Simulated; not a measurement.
System: rocksalt CsH, space group Fm-3m, 2 atoms in the primitive cell.

```cif
data_structure
_symmetry_space_group_name_H-M 'P 1'
_symmetry_Int_Tables_number 1
_cell_length_a 4.5085
_cell_length_b 4.5085
_cell_length_c 4.5085
_cell_angle_alpha 60.000
_cell_angle_beta 60.000
_cell_angle_gamma 60.000
_cell_volume 64.80
loop_
_atom_site_label
_atom_site_type_symbol
_atom_site_fract_x
_atom_site_fract_y
_atom_site_fract_z
_atom_site_occupancy
Cs1 Cs 0.00000 0.00000 0.00000 1
H1 H 0.50000 0.50000 0.50000 1
```

Method: r2SCAN, built-in PAW, no spin polarisation, no spin-orbit coupling, 7×7×7 k mesh, 500 eV cutoff, Fermi-Dirac smearing of 0.05 eV.

Predict the main features of the band structure and density of states. The path is Γ–X–W–K–Γ–L–U–W–L–K|U–X.

The material is gapped. The gap along this path is 2.68 eV and direct: both edges lie at L. The top valence level at L is a single band, not degenerate (spin aside). The top valence band spans 1.6 eV and the lowest conduction band 3.0 eV. The direct gaps are 4.65 eV at X, 2.68 eV at L and 5.29 eV at W.

Spin-orbit coupling is left out, which matters for Cs. The PAW data sets were made with another functional. LDA, GGA and most meta-GGA functionals understate gaps.

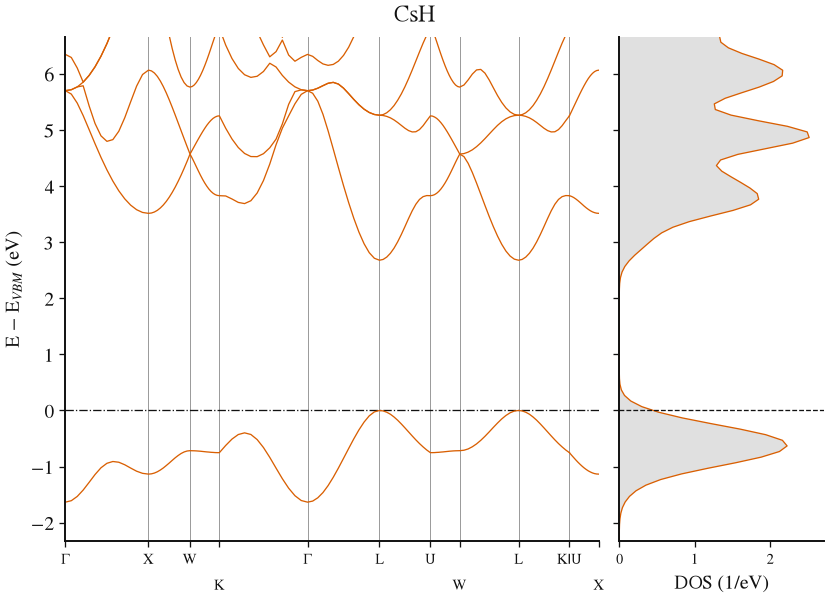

Band structure and density of states. Energies are counted from the top of the valence band. The DOS curve is built from the levels of the k mesh with Gaussians 0.55 eV wide, which also blur the band edges; ripples of that width can come from the mesh.

Time and hardware: a run of the r2SCAN band structure behind this (2 atoms in its input) took 4.8 s on 2 threads of Arm Neoverse V1, with a peak memory of 0.51 GiB. The command was `dft run input.yaml --threads 2 --pin off --max-ram 5632MiB --backend cpu --events-out ev --progress --plain --runs-dir out`. The host was shared, so the time is rough. The program was a development build.
